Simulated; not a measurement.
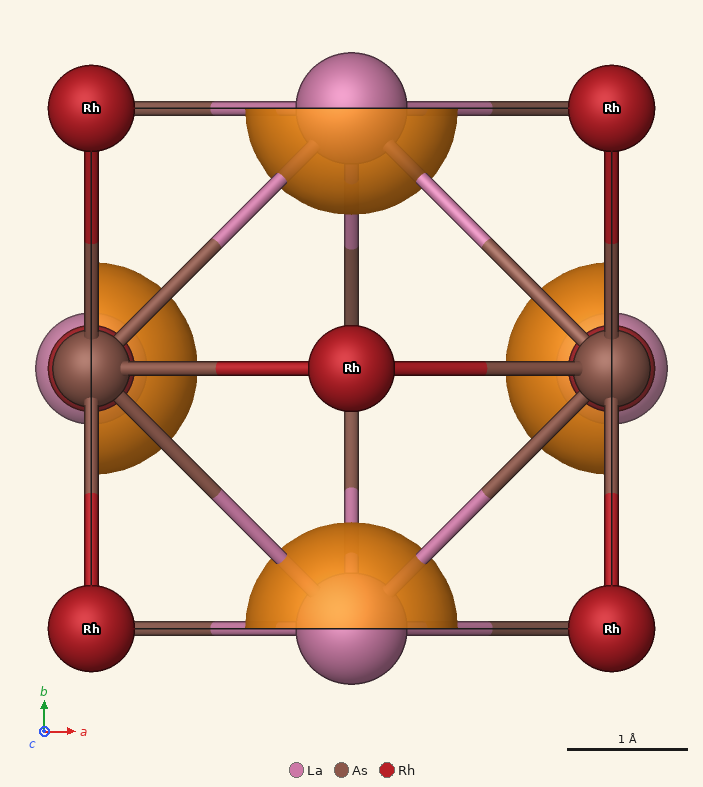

Figure 1: LaAs2Rh2. Density of the Kohn–Sham states from −16.6 to −16.0 eV about the Fermi level (a separate group of bands (semicore or deep states)), scaled to one electron a cell: orange surface at 0.06 1/Å³, in the conventional cell seen along the c axis.

Space group P4/nmm; spin-polarised. The cell comes from a database of computed structures, not from a measurement.

All numbers below come from DFT PBE, scalar-relativistic, plane waves, PAW.

Core electrons are frozen (PAW), so the fields are smoothed inside the atomic spheres.

Q: Which atoms and orbitals make up these states?

A: Löwdin projections on the PAW files' atomic orbitals give La 5p (95 %).
- In space (atomic cells sized by Bader volumes) the density divides as La about 95 %, As little and Rh little.
- It nearly vanishes midway along the shortest As–Rh contact.
- It nearly vanishes midway along the shortest Rh–Rh contact.
- The group holds 12 electrons when full, in the cell of the calculation (10 atoms).
- Little of the density lies between the atoms' surroundings.

Time and hardware: of two timed runs behind this (inputs of 10 atoms), the shorter needed 4.9 min of wall time and the longer 7.9 min, on 2 threads of Arm Neoverse N1. The hosts were shared with other jobs. The program was a development build.
